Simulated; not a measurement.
**A series of single points on Al**

System: Al (C2/m, 1 atom in the cell).
Method: DFT PBE+D3(BJ), scalar-relativistic, plane waves, PAW, PAW set soft_1, no spin polarisation.

The 5 runs differ only in the geometry, by a strain of the cell at fixed fractional positions. Against run 3, the strain is εxz = 0.01 η and εzz = η. The structure derives from an entry of the Crystallography Open Database.

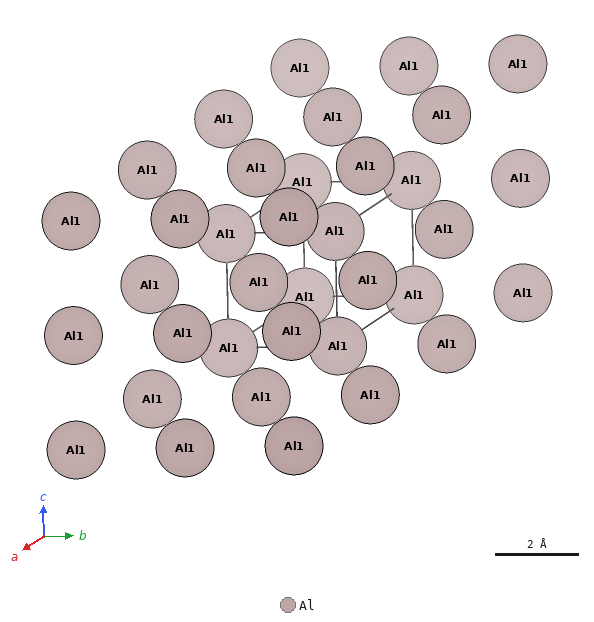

Figure 1. The structure of run 3 (spheres-only view of the reduced cell, repeated 3 × 2 × 2, seen at an oblique angle; atoms are numbered from 1 in the order of the input).

**Input of run 3**
```yaml
crystal:
  lattice:
    - [-0.0464903655, 1.991022079, 1.9446312646]
    - [1.9445317135, 0.0, 1.898140899]
    - [1.991022079, 1.991022079, -0.0464903655]
  atoms:
    - { symbol: Al, position: [0.0, 0.0, 0.0] }
basis:
  ecutwfc: 420
kpoints:
  mp_grid: { grid: [20, 20, 20] }
hamiltonian:
  xc: pbe
  pseudopotentials: { kind: paw, paw: { folder: soft_1 } }
  dispersion: d3bj
scf:
  occupations: { method: gaussian, width: 0.15 }
output:
  forces: true
  stress: true
  eigenvalues: true
```

Command:
```bash
dft run input.yaml --threads 1 --pin off --max-ram 2048MiB --backend cpu --events-out ev --progress --plain --runs-dir out
```

Run 2 differs from it as follows:
```diff
-    - [-0.0464903655, 1.991022079, 1.9446312646]
-    - [1.9445317135, 0.0, 1.898140899]
+    - [-0.0464903655, 1.991022079, 1.8980413479]
+    - [1.9445317135, 0.0, 1.8515509824]
```

**Results, with one run withheld**

```csv
run,strain parameter η (%),"free energy per atom, from the lowest run given (meV)",pressure (GPa)
1,−4.7841,40.27,8.20
2,−2.3972,?,?
3,0.0000,4.53,2.47
4,2.3869,0.00,0.25
5,4.7738,1.60,−1.63
```

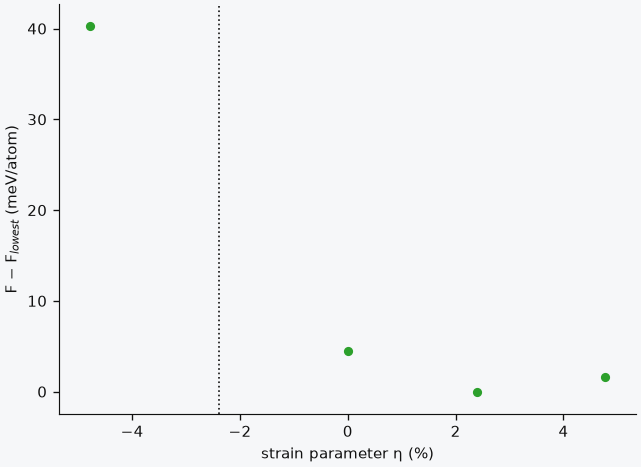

Figure 2. Free energy per atom of the runs given; the dotted line marks run 2.

What should run 2 give?

A quadratic polynomial in the coordinate, fitted to the 4 runs given, misses them by at most 0.60 meV per atom. With x = η − 0.5941, it reads F = 2.8425 − 3.1744 x + 0.70114 x² (meV per atom). At run 2 it gives 18.61 meV per atom, and the run itself gives 17.27. The fit has its minimum at η = 2.8578 %. So low a polynomial doesn't follow these energies more closely.

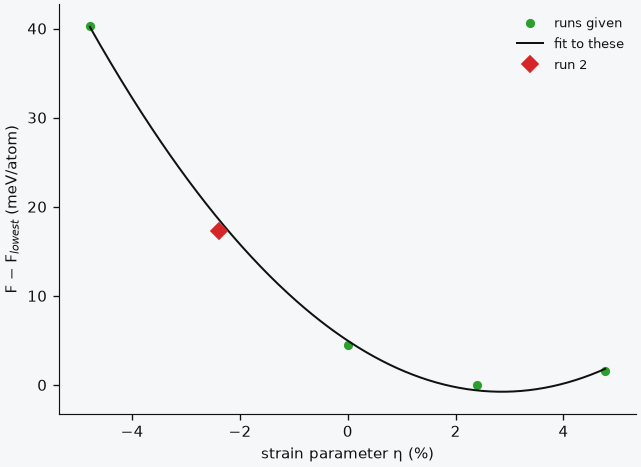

Figure 3. The fit and the withheld run.

**Output, shortened to warnings, some set-up lines, iterations and results (run 2)**
```
Basis set: ecut = 420 eV, 301 PW (Γ), exchange–correlation on 40×36×40 points (8 copies of the dense FFT grid, shifted against one another)
Symmetry: 4 space group operations
k-points: 2112 of 8000
Initial density: superposition of atomic densities (chi_scale 0.1, normalization cell)
[...]
SCF iter   1: F=—  HF=-537.869743 eV  |F-HF|=—  |Δ(HF+E_count)|=         —  Δρ=2.48e-2  dr2=9.21e-2  ethr=3.10e-3  ⟨swp⟩=4.3  Hψ=105465  notcnv=0
SCF iter   2: F=—  HF=-537.842308 eV  |F-HF|=—  |Δ(HF+E_count)|=   2.74e-2  Δρ=1.22e-2  dr2=2.21e-2  ethr=3.07e-3  ⟨swp⟩=1.7  Hψ=31595  notcnv=0  defer=268
SCF iter   3: F=—  HF=-537.827852 eV  |F-HF|=—  |Δ(HF+E_count)|=   1.45e-2  Δρ=2.58e-4  dr2=1.01e-5  ethr=7.37e-4  ⟨swp⟩=1.0  Hψ=11795  notcnv=0  defer=532
SCF iter   4: F=—  HF=-537.827843 eV  |F-HF|=—  |Δ(HF+E_count)|=   8.83e-6  Δρ=1.92e-5  dr2=4.06e-8  ethr=3.33e-9  ⟨swp⟩=5.0  Hψ=74694  notcnv=0
SCF iter   5: F=-537.827843 eV  HF=-537.827843 eV  |F-HF|=4.40e-11  |Δ(HF+E_count)|=   2.68e-8  Δρ=1.77e-6  dr2=2.09e-10  ethr=1.35e-9  ⟨swp⟩=2.0  Hψ=33124  notcnv=0
SCF 1 converged in 5 iterations: F = -537.827843 eV  dr2 = 2.09e-10
SCF converged after 5 iterations
Free energy (F): -537.827843 eV
Harris-Foulkes:  -537.827843 eV  (|F-HF|=4.40e-11)
Internal energy: -537.823883 eV  (E = F + TS)
E sigma→0 (E₀):  -537.825863 eV
Entropy (-TS):   -0.003960 eV (-3.960 meV/atom)
Fermi energy:    8.919587 eV
--- Per-component energies (eV) ---
  E_band       = 12.738609
  E_kinetic    = 23.949581
  E_local      = 11.905196  (includes V_loc(G=0)·N_el)
  E_nonlocal   = 10.269652
  E_hartree    = 0.126007
  E_xc         = -38.329088
  E_vxc        = -30.004203  (∫ρ·V_xc dr)
  E_paw        = -469.574441  (= ΣΔE_a)
  E_vpaw       = -3.633628  (= ΣTr[D̂ρ^β])
  E_aug_tail   = -0.000002  (compensation charges beyond the density's cutoff)
  E_ewald      = -75.800288
  E_disp       = -0.370500  (pairwise vdW)
  E_smearing   = -0.003960  (= −TS)
  E_closure    = -0.000000  (closes the sum)
  Σ components = -537.827843   (vs F -537.827843, Δ=0.00e0)
--- Forces (eV/Å), atoms counted from 1 ---
  atom   1  Al     0.00000000     0.00000000     0.00000000
  max |Σ_I F_I| component: 4.93e-32 eV/Å
--- Stress (GPa, compression-positive) ---
        4.286725      -0.000000       2.848715
       -0.000000       3.373521       0.000000
        2.848715       0.000000       7.704063
  P = ⅓ Tr σ = 5.1214 GPa (51.214 kbar)
```

Run times: 5 timed runs behind this (PBE+D3(BJ) single point) took 16 to 31 s of wall time each (median 30 s), on one thread of Arm Neoverse N1. The hosts were shared, and the program was a development build.
